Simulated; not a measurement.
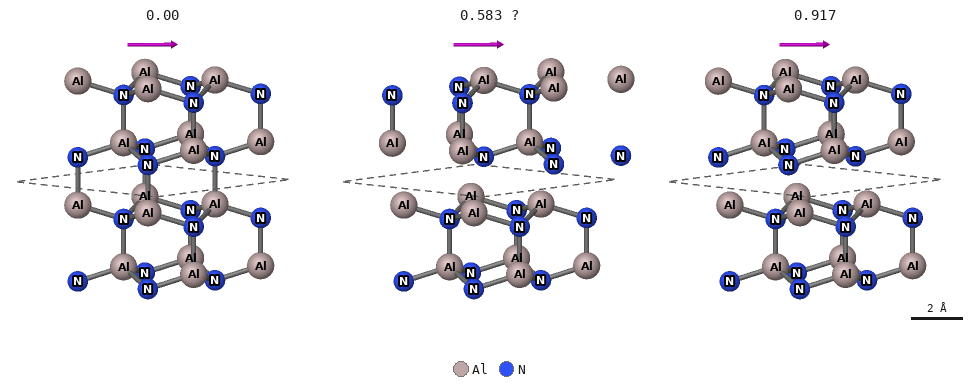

Energy scan for solid AlN (P6_3mc), in which the crystal above a cut along the (0 0 1) plane of the conventional cell (between a plane of Al below and one of N above, 1.92 Å apart) is slid rigidly by fractions of an in-plane lattice vector 5.39 Å long (a generalised stacking fault). One cut stands in each cell, which starts 10.0 Å high; nothing is relaxed, and the dashed outline marks the cut, the arrow on top the direction of slip. Style: ball-and-stick. Shown: the layers on both sides of the cut, from the side, nearly along the cut plane.

Method: DFT LDA, scalar-relativistic, plane waves, PAW. Settings: plane-wave cutoff 420 eV; k-point mesh 8 × 8 × 3; occupations gaussian; smearing width 0.05 eV; no spin polarisation. Energies (free energies at the smearing named) are counted from the cell as listed in its source, which wasn't relaxed.

```
slip (fraction of the lattice vector)  γ (mJ/m²)
                               0.0000          0
                               0.0833        468
                               0.1667       1744
                               0.2500       3189
                               0.3333       3814
                               0.4167       3376
                               0.5000       2850
                               0.5833          ?
                               0.6667       3030
                               0.7500       2660
                               0.8333       1587
                               0.9167        453
```

Question: One row is withheld. What is its energy?

Answer: A straight line between the two neighbours gives 2940 mJ/m². A cubic through the four nearest rows (0.4167, 0.5000, 0.6667, 0.7500) gives, with Lagrange weights, (−0.1669)(3376) + (0.6672)(2850) + (0.6664)(3030) + (−0.1667)(2660) = 2914 mJ/m². The calculation gives 2856 mJ/m², so the cubic is 58 mJ/m² too high and the straight line 84 mJ/m² too high, as the curve bends upwards here. The cubic misses by much of the step between rows, so the curve changes faster here than four points can follow.

The whole profile:

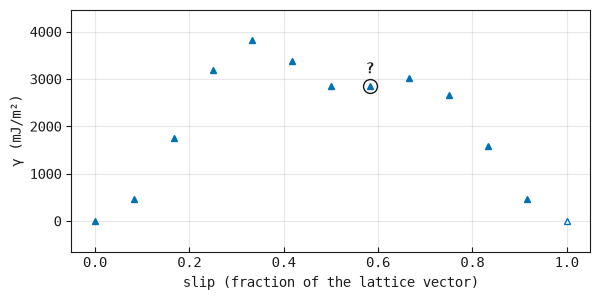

Time and hardware: 12 of the runs behind this (LDA single point; inputs of 8 atoms) took 2.7 to 5.5 s of wall time each (median 4.9 s), on 2 threads of Intel Xeon Platinum 8259CL (Skylake/Cascade Lake). Launch command: `dft run input.yaml --threads 2 --pin off --max-ram 5120MiB --backend cpu --events-out ev --progress --plain --runs-dir out`. The hosts were shared, so the times are rough. The program was a development build.
